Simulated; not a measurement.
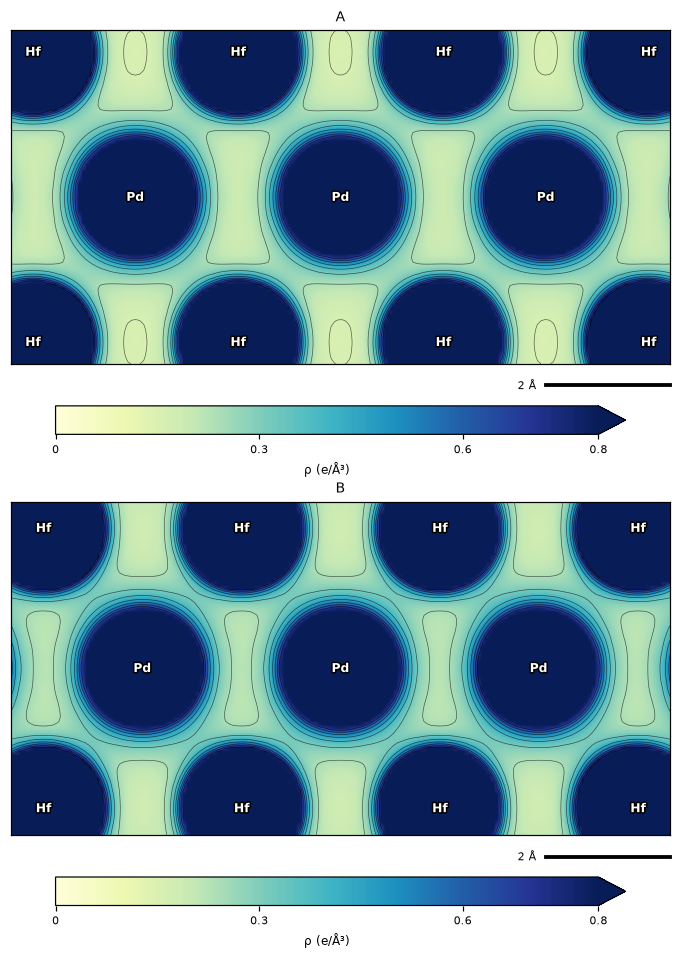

HfPd. The valence charge density (pseudo) of two cells that differ in size, on the (110) plane of each (indices in the axes of the calculation cell), at one length scale and on one colour scale; one has 16.3 and the other 18.1 Å³ an atom.

These are results of DFT PBE, scalar-relativistic, plane waves, PAW, not measurements.

Core electrons are frozen (PAW), and the valence fields are smoothed inside the atomic spheres.

The larger cell:

```
Hf Pd
1.0
     3.30558    0.00000    0.00000
     0.00000    3.30558    0.00000
     0.00000    0.00000    3.30558
Hf Pd
1 1
Direct
  0.00000 0.00000 0.00000
  0.50000 0.50000 0.50000
```

The smaller cell: a = 3.192 Å, b = 3.192 Å, c = 3.192 Å, α = 90.00°, β = 90.00°, γ = 90.00°.

Which panel shows the smaller cell, and what does the compression change?

Panel B is the smaller cell, by 10 % in volume. From the larger cell to the smaller, the shortest Hf–Pd contact goes from 2.86 to 2.76 Å, and the density at its midpoint from 0.27 to 0.31 e/Å³; the pressure goes from 3.6 to 25 GPa.

Of two timed runs behind this (PBE single point; inputs of 2 atoms), the shorter took 4.1 s of wall time and the longer 4.6 s, on one thread of Intel Xeon Platinum 8375C (Ice Lake). The hosts were shared, and the program was a development build.
